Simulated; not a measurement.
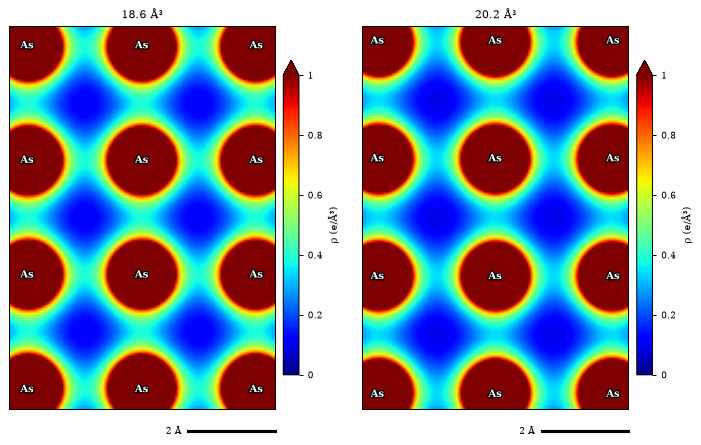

As. The valence charge density (pseudo) of cells scaled evenly to different volumes (given per atom above each panel), on the (100) plane of each (indices in the axes of the cell below), at one length scale and on one colour scale.

A structure from a database of computed crystals, not necessarily the ambient phase.

The calculation used Kohn-Sham DFT of a periodic cell, LDA, built-in PAW.

In a PAW calculation such maps are meaningful between the atoms, not at the nuclei.

The largest cell:

```
As
1.0
     2.72159    0.00000    0.00000
     0.00000    2.72159    0.00000
     0.00000    0.00000    2.72159
As
1
Direct
  0.50000 0.50000 0.50000
```

| volume (Å³/atom) | As–As contact in the plane (Å) | ρ at its midpoint (e/Å³) | pressure (GPa) | 
| --- | --- | --- | --- |
| 18.58 | 2.648 | 0.385 | 2.6 | 
| 19.76 | 2.704 | ? | ? | 
| 20.16 | 2.722 | 0.341 | −4.7 | 

**Estimate the missing row, and compare with the calculation.**

Over the known rows ln ρ falls by 1.64 per Å of As–As distance (the line through the two), which gives 0.351 e/Å³ at 2.704 Å; the calculation gives 0.351 e/Å³. For the pressure, a straight line in volume between the neighbouring rows gives −2.9 GPa; the calculation gives −3.2, lower because pressure rises ever faster on compression.

Wall time of the runs: LDA single point (2 runs), 0.76 to 1.1 s each; LDA band structure, 1.3 s. They ran on 2 threads of AMD EPYC 7R13 (Zen 3). Launch command: `dft run input.yaml --threads 2 --pin off --max-ram 5632MiB --backend cpu --events-out ev --progress --plain --runs-dir out`. Each time covers all that its run computed. The hosts were shared, and the program was a development build.
